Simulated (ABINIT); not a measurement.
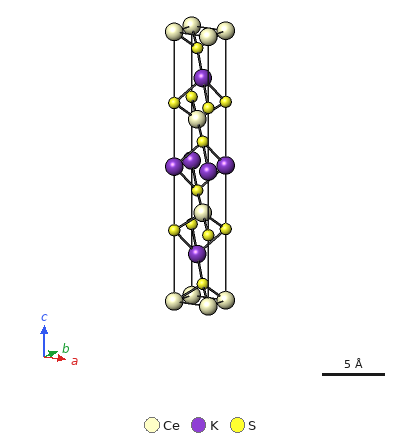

Fig. 1: The structure (ball-and-stick view of the cell 3 times as large as that of the calculation, set on its symmetry axes, seen slightly off an axis). An atom can appear more than once, as a periodic image.

# Run report: KCeS$_{2}$, band-structure run (part 1 of 4)

KCeS$_{2}$ (R-3m, 4 atoms in the cell), computed with Kohn-Sham DFT of a periodic cell, PBEsol, JTH PAW PBE v2.0, spin-polarised (ABINIT 10.8.3).

The structure derives from a Materials Project entry.

### Output
```
.Version 10.8.3 of ABINIT
 DATASET    1 : space group R-3 m (#166); Bravais hR (rhombohedral)
================================================================================
 Values of the parameters that define the memory need for DATASET  1.
     intxc =       0    ionmov =       0      iscf =      17    lmnmax =      32
     lnmax =       8     mgfft =      60  mpssoang =       4    mqgrid =    3001
     natom =       4  nloc_mem =       2    nspden =       2   nspinor =       1
    nsppol =       2      nsym =      12    n1xccc =       1    ntypat =       3
    occopt =       3   xclevel =       2
       mpw =        3298          nfft =      216000          nkpt =          32
Pmy_natom=         1
 PAW method is used; the additional fine FFT grid is defined by:
   mgfftf=        90    nfftf =    729000
================================================================================
================================================================================

 DATASET    2 : space group R-3 m (#166); Bravais hR (rhombohedral)
================================================================================
 Values of the parameters that define the memory need for DATASET  2.
     intxc =       0    ionmov =       0      iscf =      -2    lmnmax =      32
     lnmax =       8     mgfft =      60  mpssoang =       4    mqgrid =    3001
     natom =       4  nloc_mem =       2    nspden =       2   nspinor =       1
    nsppol =       2      nsym =      12    n1xccc =       1    ntypat =       3
    occopt =       3   xclevel =       2
       mpw =        3296          nfft =      216000          nkpt =          14
Pmy_natom=         1
 PAW method is used; the additional fine FFT grid is defined by:
   mgfftf=        90    nfftf =    729000
================================================================================
================================================================================

--------------------------------------------------------------------------------
------------- Echo of variables that govern the present computation ------------
--------------------------------------------------------------------------------
 -outvars: echo values of preprocessed input variables --------
            acell      1.0000000000E+00  1.0000000000E+00  1.0000000000E+00 Bohr
              amu      1.40115000E+02  3.90983000E+01  3.20660000E+01
             ecut      2.00000000E+01 Hartree
           getden1          0
           getden2          1
             iscf1         17
             iscf2         -2
              ixc     -116133
           jdtset        1    2
           kptopt1          1
           kptopt2         -2
         kptrlatt        6    0    0      0    6    0      0    0    6
          kptrlen1     4.80274352E+01
          kptrlen2     3.00000000E+01
            natom           4
            nband1         24
            nband2         30
           nbdbuf1          0
           nbdbuf2          4
           ndtset           2
           ndivsm1          0
           ndivsm2          5
            ngfft          60      60      60
          ngfftdg          90      90      90
             nkpt1         32
             nkpt2         14
           nspden           2
           nsppol           2
            nstep         100
             nsym          12
           ntypat           3
           occopt           3
        pawecutdg      4.00000000E+01 Hartree
         pawxcdev           0
        prtebands           0
           prteig1          0
           prteig2          1
           prtvol1          0
           prtvol2         -3
            prtwf           0
            rprim      4.0022862672E+00  2.3107210538E+00  1.3842388561E+01
                      -4.0022862672E+00  2.3107210538E+00  1.3842388561E+01
                       0.0000000000E+00 -4.6214421075E+00  1.3842388561E+01
           shiftk1     0.00000000E+00  0.00000000E+00  0.00000000E+00
           shiftk2     5.00000000E-01  5.00000000E-01  5.00000000E-01
          spgroup         166
           spinat      0.0000000000E+00  0.0000000000E+00  1.0000000000E+00
                       0.0000000000E+00  0.0000000000E+00  0.0000000000E+00
                       0.0000000000E+00  0.0000000000E+00  0.0000000000E+00
                       0.0000000000E+00  0.0000000000E+00  0.0000000000E+00
           tolvrs1     1.00000000E-09
           tolvrs2     0.00000000E+00
           tolwfr1     0.00000000E+00
           tolwfr2     1.00000000E-11
           tsmear      1.83746611E-03 Hartree
            typat      1  2  3  3
           useylm           1
           xangst      0.0000000000E+00  0.0000000000E+00  0.0000000000E+00
                       0.0000000000E+00  2.6458862716E-11  1.0987614849E+01
                       7.7879241233E-17  3.8953133683E-11  1.6176363897E+01
                       1.5705548843E-16  1.3964085236E-11  5.7988658019E+00
            xcart      0.0000000000E+00  0.0000000000E+00  0.0000000000E+00
                       0.0000000000E+00  5.0000004137E-11  2.0763582842E+01
                       1.4717043682E-16  7.3610754407E-11  3.0568897478E+01
                       2.9679185970E-16  2.6388296695E-11  1.0958268206E+01
             xred      0.0000000000E+00  0.0000000000E+00  0.0000000000E+00
                       5.0000000000E-01  5.0000000000E-01  5.0000000000E-01
                       7.3611808016E-01  7.3611808016E-01  7.3611808016E-01
                       2.6388191984E-01  2.6388191984E-01  2.6388191984E-01
            znucl       58.00000   19.00000   16.00000

================================================================================

 chkinp: Checking input parameters for consistency, jdtset=   1.

 chkinp: Checking input parameters for consistency, jdtset=   2.

================================================================================
== DATASET  1 ==================================================================

--- !DatasetInfo
iteration_state: {dtset: 1, }
dimensions: {natom: 4, nkpt: 32, mband: 24, nsppol: 2, nspinor: 1, nspden: 2, mpw: 3298, }
cutoff_energies: {ecut:  20.0, pawecutdg:  40.0, }
electrons: {nelect:   3.30000000E+01, charge:   0.00000000E+00, occopt:   3.00000000E+00, tsmear:   1.83746611E-03, }
meta: {optdriver: 0, ionmov: 0, optcell: 0, iscf: 17, paral_kgb: 0, }
...

 Real(R)+Recip(G) space primitive vectors, cartesian coordinates (Bohr,Bohr^-1):
 R(1)=  4.0022863  2.3107211 13.8423886  G(1)=  0.1249286  0.0721276  0.0240806
 R(2)= -4.0022863  2.3107211 13.8423886  G(2)= -0.1249286  0.0721276  0.0240806
 R(3)=  0.0000000 -4.6214421 13.8423886  G(3)=  0.0000000 -0.1442551  0.0240806
 Unit cell volume ucvol=  7.6810034E+02 bohr^3
 Angles (23,13,12)=  3.18348633E+01  3.18348633E+01  3.18348633E+01 degrees

 Coarse grid specifications (used for wave-functions):

 getcut: wavevector=  0.0000  0.0000  0.0000  ngfft=  60  60  60
         ecut(hartree)=     20.000   => boxcut(ratio)=   2.04359

 Fine grid specifications (used for densities):

 getcut: wavevector=  0.0000  0.0000  0.0000  ngfft=  90  90  90
         ecut(hartree)=     40.000   => boxcut(ratio)=   2.16629

--- Pseudopotential description ------------------------------------------------
- pspini: atom type   1  psp file is ./Ce.GGA_PBE-JTH.xml
 Pseudopotential format is: paw10
 basis_size (lnmax)=  8 (lmn_size= 32), orbitals=   0   0   1   1   2   2   3   3
 Spheres core radius: rc_sph= 2.50512432
 Shapefunction is SIN type: shapef(r)=[sin(pi*r/rshp)/(pi*r/rshp)]**2
 Radius for shape functions =  2.20460234
 Compensation charge density is not taken into account in XC energy/potential

- pspini: atom type   2  psp file is ./K.GGA_PBE-JTH.xml
 Pseudopotential format is: paw10
 basis_size (lnmax)=  5 (lmn_size= 13), orbitals=   0   0   1   1   2
 Spheres core radius: rc_sph= 2.10865939
 Shapefunction is SIN type: shapef(r)=[sin(pi*r/rshp)/(pi*r/rshp)]**2
 Radius for shape functions =  2.00653367
 Compensation charge density is not taken into account in XC energy/potential

- pspini: atom type   3  psp file is ./S.GGA_PBE-JTH.xml
 Pseudopotential format is: paw10
 basis_size (lnmax)=  4 (lmn_size=  8), orbitals=   0   0   1   1
 Spheres core radius: rc_sph= 1.90380259
 Shapefunction is SIN type: shapef(r)=[sin(pi*r/rshp)/(pi*r/rshp)]**2
 Radius for shape functions =  1.40128485
 Compensation charge density is not taken into account in XC energy/potential

   1.55386620E+03                                ecore*ucvol(ha*bohr**3)
--------------------------------------------------------------------------------

================================================================================

--- !BeginCycle
iteration_state: {dtset: 1, }
solver: {iscf: 17, nstep: 100, nline: 4, wfoptalg: 10, }
tolerances: {tolvrs: 1.00E-09, }
...

     iter   Etot(hartree)      deltaE(h)  residm     nres2   difmagsph maxmagsph
 ETOT  1  -85.758998670975    -8.576E+01 9.096E+00 6.632E+02 9.378E-01 9.378E-01
 ETOT  2  -89.693987641297    -3.935E+00 1.499E+01 7.155E+02 9.147E-01 2.320E-02
 ETOT  3  -89.089184715908     6.048E-01 9.543E-01 3.653E+02 4.764E-03 2.045E-02
 ETOT  4  -88.682794179709     4.064E-01 7.613E-01 1.134E+02 2.694E-02 4.739E-02
 ETOT  5  -88.637167696222     4.563E-02 1.140E+00 3.308E+01 8.663E-01 9.137E-01
 ETOT  6  -88.656992212865    -1.982E-02 6.590E-01 2.839E+01 1.082E-01 8.055E-01
 ETOT  7  -88.699524182358    -4.253E-02 1.378E-01 8.225E+01 6.449E-01 1.606E-01
 ETOT  8  -88.715545207253    -1.602E-02 3.101E-02 9.676E+01 4.083E-02 1.198E-01
 ETOT  9  -88.646189334991     6.936E-02 3.015E-01 1.191E+01 8.035E-01 9.233E-01
 ETOT 10  -88.798465598564    -1.523E-01 9.155E-01 1.530E+03 1.686E+00 2.609E+00
 ETOT 11  -88.655791950711     1.427E-01 2.320E-01 4.464E+01 1.603E+00 1.006E+00
 ETOT 12  -88.649813733783     5.978E-03 1.380E-01 1.280E+01 1.783E-01 8.280E-01
 ETOT 13  -88.666005118420    -1.619E-02 7.533E-02 3.886E+01 3.787E-01 4.493E-01
 ETOT 14  -88.648886396704     1.712E-02 6.222E-02 3.849E+00 3.599E-01 8.092E-01
 ETOT 15  -88.650090115298    -1.204E-03 4.342E-01 1.540E+00 2.182E-02 8.310E-01
 ETOT 16  -88.653120733874    -3.031E-03 1.671E-02 7.104E+00 1.111E-01 7.200E-01
 ETOT 17  -88.653171703506    -5.097E-05 5.984E-02 7.375E+00 4.160E-03 7.242E-01
 ETOT 18  -88.651584631950     1.587E-03 2.349E-02 3.888E+00 6.384E-02 7.880E-01
 ETOT 19  -88.649371640153     2.213E-03 4.762E-02 2.107E-01 1.500E-01 9.380E-01
 ETOT 20  -88.650053188325    -6.815E-04 5.470E-02 2.658E-01 8.918E-03 9.469E-01
 ETOT 21  -88.650068139025    -1.495E-05 3.341E-02 1.974E-01 1.371E-03 9.459E-01
 ETOT 22  -88.650047571183     2.057E-05 2.870E-02 7.128E-02 4.543E-03 9.414E-01
 ETOT 23  -88.650042540446     5.031E-06 1.729E-02 4.797E-02 8.570E-04 9.406E-01
 ETOT 24  -88.650023150514     1.939E-05 1.972E-02 1.220E-02 2.911E-03 9.377E-01
 ETOT 25  -88.650019757662     3.393E-06 3.590E-03 2.189E-03 1.834E-03 9.358E-01
 ETOT 26  -88.650019835719    -7.806E-08 6.362E-03 6.992E-04 8.996E-04 9.349E-01
 ETOT 27  -88.650020517497    -6.818E-07 2.470E-03 2.049E-04 5.406E-04 9.344E-01
 ETOT 28  -88.650020715923    -1.984E-07 4.138E-03 1.111E-04 3.682E-04 9.348E-01
 ETOT 29  -88.650021441790    -7.259E-07 1.659E-03 7.742E-05 1.724E-04 9.346E-01
 ETOT 30  -88.650021734357    -2.926E-07 3.982E-03 2.725E-05 2.246E-04 9.348E-01
 ETOT 31  -88.650022206590    -4.722E-07 1.128E-03 1.064E-05 2.914E-05 9.348E-01
 ETOT 32  -88.650022280709    -7.412E-08 2.344E-03 3.965E-06 8.466E-05 9.349E-01
 ETOT 33  -88.650022368037    -8.733E-08 8.332E-04 1.040E-06 3.571E-05 9.350E-01
 ETOT 34  -88.650022381286    -1.325E-08 1.378E-03 3.184E-07 2.916E-06 9.350E-01
 ETOT 35  -88.650022351088     3.020E-08 6.091E-04 6.897E-08 1.593E-05 9.350E-01
 ETOT 36  -88.650022353592    -2.503E-09 1.170E-03 1.705E-08 7.082E-06 9.350E-01
 ETOT 37  -88.650022354776    -1.184E-09 4.804E-04 8.594E-09 4.869E-06 9.350E-01
 ETOT 38  -88.650022357455    -2.680E-09 9.607E-04 3.294E-09 8.220E-07 9.350E-01
 ETOT 39  -88.650022361252    -3.796E-09 5.546E-04 7.613E-10 1.230E-06 9.350E-01

 At SCF step   39       nres2   =  7.61E-10 < tolvrs=  1.00E-09 =>converged.

 Cartesian components of stress tensor (hartree/bohr^3)
  sigma(1 1)=  8.52503389E-05  sigma(3 2)= -6.54920267E-15
  sigma(2 2)=  8.52503388E-05  sigma(3 1)=  0.00000000E+00
  sigma(3 3)=  6.29285862E-05  sigma(2 1)=  0.00000000E+00

--- !ResultsGS
iteration_state: {dtset: 1, }
comment   : Summary of ground state results
lattice_vectors:
- [  4.0022863,   2.3107211,  13.8423886, ]
- [ -4.0022863,   2.3107211,  13.8423886, ]
- [  0.0000000,  -4.6214421,  13.8423886, ]
lattice_lengths: [  14.59347,   14.59347,   14.59347, ]
lattice_angles: [ 31.835,  31.835,  31.835, ] # degrees, (23, 13, 12)
lattice_volume:   7.6810034E+02
convergence: {deltae: -3.796E-09, res2:  7.613E-10, residm:  5.546E-04, diffor: null, }
etotal    :  -8.86500224E+01
entropy   :   0.00000000E+00
fermie    :   2.15341733E-01
cartesian_stress_tensor: # hartree/bohr^3
- [  8.52503389E-05,   0.00000000E+00,   0.00000000E+00, ]
- [  0.00000000E+00,   8.52503388E-05,  -6.54920267E-15, ]
- [  0.00000000E+00,  -6.54920267E-15,   6.29285862E-05, ]
pressure_GPa:  -2.2892E+00
xred      :
- [  0.0000E+00,   0.0000E+00,   0.0000E+00, Ce]
- [  5.0000E-01,   5.0000E-01,   5.0000E-01,  K]
- [  7.3612E-01,   7.3612E-01,   7.3612E-01,  S]
- [  2.6388E-01,   2.6388E-01,   2.6388E-01,  S]
cartesian_forces: # hartree/bohr
- [ -0.00000000E+00,  -0.00000000E+00,  -0.00000000E+00, ]
- [ -0.00000000E+00,  -0.00000000E+00,  -0.00000000E+00, ]
- [ -6.05632792E-19,  -1.49236296E-19,  -5.01857130E-03, ]
- [  6.05632792E-19,   1.49236296E-19,   5.01857130E-03, ]
force_length_stats: {min:   0.00000000E+00, max:   5.01857130E-03, mean:   2.50928565E-03, }
...

 Integrated electronic and magnetization densities in atomic spheres:
 ------------------------------------------------------------------------------------------------------------
 Radius=ratsph(iatom), smearing ratsm=  0.0000. Diff(up-dn)=approximate z local magnetic moment.
    Atom    Radius    up_density   dn_density  Total(up+dn)  Diff(up-dn)
    1 Ce   2.50512     4.934928     3.999931      8.934859     0.934997
    2  K   2.10866     3.579022     3.578679      7.157701     0.000343
    3  S   1.90380     1.775317     1.791843      3.567160    -0.016526
    4  S   1.90380     1.775317     1.791843      3.567160    -0.016526
 ------------------------------------------------------------------------------------------------------------
  Sum:                12.064584    11.162296     23.226880     0.902288
 Total magnetization (from the atomic spheres):                0.902288
 Total magnetization (exact up - dn):                          0.999858

================================================================================

 ----iterations are completed or convergence reached----
```

The PBEsol band structure behind this (4 atoms in its input) needed 7.6 min on 4 MPI ranks of Intel Xeon Platinum 8375C (Ice Lake). Launch command: `mpirun --bind-to none -np 4 abinit run.abi > log 2>&1`. The host was shared, so the time is rough.
